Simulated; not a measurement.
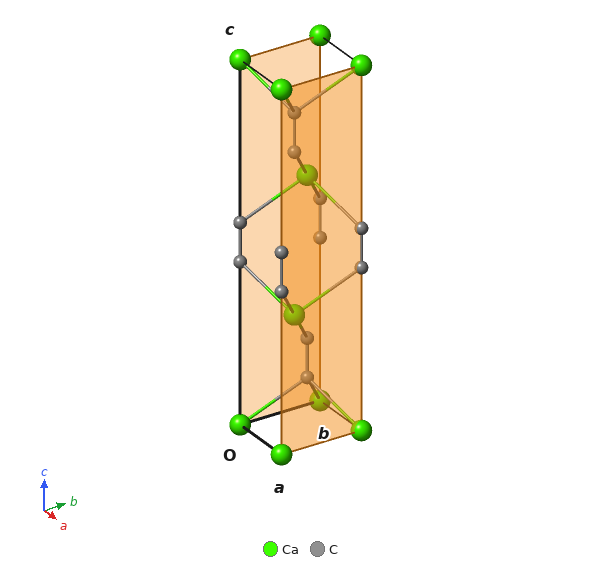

Crystal: CaC2, coordinates from a relaxation with DFT LDA, scalar-relativistic, plane waves, PAW. Every member of one family of equally spaced planes, hx + ky + lz = a whole number, that cuts the unit cell is shaded (one member passes through the origin O). All values are computed from the atomic coordinates in the standard setting (tolerance 0.002 Å).

a = 3.770 Å, b = 3.770 Å, c = 11.558 Å, α = 90.00°, β = 90.00°, γ = 120.00°.

> What are the Miller indices?

(1 0 0), in four indices (1 0 −1 0); the opposite sign names the same planes. The member next to the origin meets the axes a at 1, b never, c never.

> What is the spacing?

d = 3.265 Å.

> Which atoms of the cell lie in these planes (within 0.03 Å)?

1 of the 3 Ca, 2 of the 6 C.

> The space group is R-3m, No. 166, hexagonal axes. How many reflections hkl are equivalent to this one (itself included), and does it occur?

6 reflections are equivalent in the Laue class -3m. The reflection is systematically absent, by the centring.

Time and hardware: a run of the LDA cell relaxation behind this (3 atoms in its input) took 8.3 s on one thread (processor not recorded). The program was a development build.
